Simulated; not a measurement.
Read the following structure.

```
CELL_PARAMETERS angstrom
4.22037 0.00000 0.00000
0.00000 4.26300 0.00000
0.00000 0.00000 4.26300
ATOMIC_POSITIONS crystal
O 0.50000 0.00000 0.00000
O 0.00000 0.50000 0.00000
O 0.00000 0.00000 0.50000
Co 0.00000 0.00000 0.00000
O 0.50000 0.50000 0.50000
Co 0.50000 0.50000 0.00000
Co 0.50000 0.00000 0.50000
Co 0.00000 0.50000 0.50000
```

Q: Work out the structure from the coordinates.

A: The structure is one of CoO. Strictly the space group is I4/mmm (No. 139, within 0.01 Å). It is a distorted form of a face-centred cubic structure, space group Fm-3m (No. 225) within 0.25 Å: rock salt (NaCl type). With Z = 4, the cell contains 4 Co, 4 O. O bonds to six Co in an octahedral arrangement at 2.11 to 2.13 Å. The neighbours of Co are six O in an octahedral arrangement at 2.11 to 2.13 Å. The bonds build a three-dimensional framework.

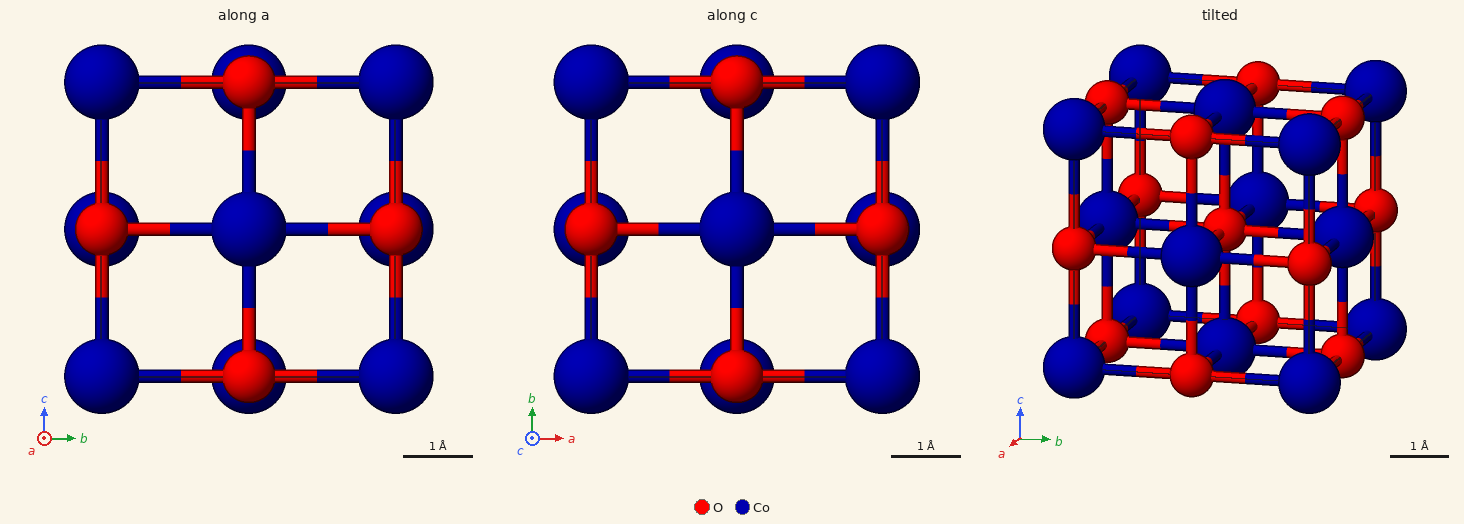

We look at a ball-and-stick model of the crystal along the a axis, along the c axis and slightly off an axis. The drawn cell (a repeat of the simulation cell) is drawn as a box.

The model was built from a structure as deposited in the Crystallography Open Database. The cell was then strained or its atoms displaced on purpose. A calculation with the program used it as input.

Time and hardware: the PBE single point behind this (2 atoms in its input) took 2 min on one thread of Intel Xeon at 2.5 GHz (Skylake/Cascade Lake), with a peak memory of 0.64 GiB. Command: `dft run input.yaml --threads 1 --pin off --max-ram 2560MiB --backend cpu --events-out ev --progress --plain --runs-dir out`. The host was shared with other jobs. The program was a development build.
